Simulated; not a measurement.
```
Ga Se
1.0
     3.81604    0.00000    0.00000
    -1.90802    3.30478    0.00000
     0.00000    0.00000   18.75004
Ga Se
4 4
Direct
  0.33333 0.66667 0.18416
  0.66667 0.33333 0.68416
  0.33333 0.66667 0.31584
  0.66667 0.33333 0.81584
  0.33333 0.66667 0.62166
  0.66667 0.33333 0.12166
  0.33333 0.66667 0.87834
  0.66667 0.33333 0.37834
```

Space group P6₃/mmc; a structure taken from a database or generated by program, which may or may not match a known phase; changed on purpose from its base cell (volume × 1.03, shape and atoms relaxed).

These are results of DFT PBE, scalar-relativistic, plane waves, PAW, not measurements.

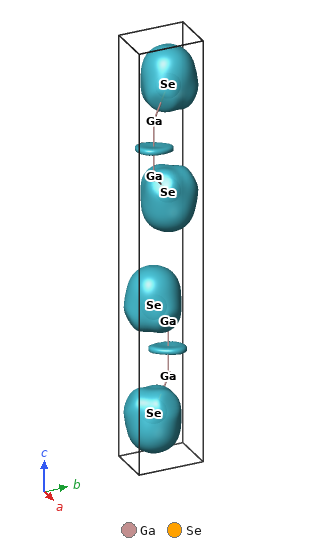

GaSe. Isosurface of the ELF at 0.65 (cyan), seen slightly off an axis. Core shells and regions of very low density are left out. Sticks mark near contacts.

Core electrons are frozen (PAW), and the valence fields are smoothed inside the atomic spheres.

Identify the bonds, lone pairs and shells in this picture.

The ELF exceeds this value in two regions between bonded Ga–Ga atoms (shared pairs) and four regions on Se in which the atom's valence shell and bonds are merged, counted in one cell of 8 atoms. Any copies at cell faces, edges or corners count once. Along the contacts the grid gives the following. Ga–Ga (2.47 Å): the ELF peaks at about 0.70 between the atoms. Ga–Se (2.50 Å): the ELF is about 0.70 at the midpoint.

Cost: a run of the PBE fixed-volume relaxation behind this (8 atoms in its input) took 4.6 min of wall time on one thread of AMD EPYC 7R43 (Zen 3), with a peak memory of 0.81 GiB. Command: `dft run input.yaml --threads 1 --pin off --max-ram 2560MiB --backend cpu --events-out ev --progress --plain --runs-dir out`. The host was shared with other jobs. The program was a development build.
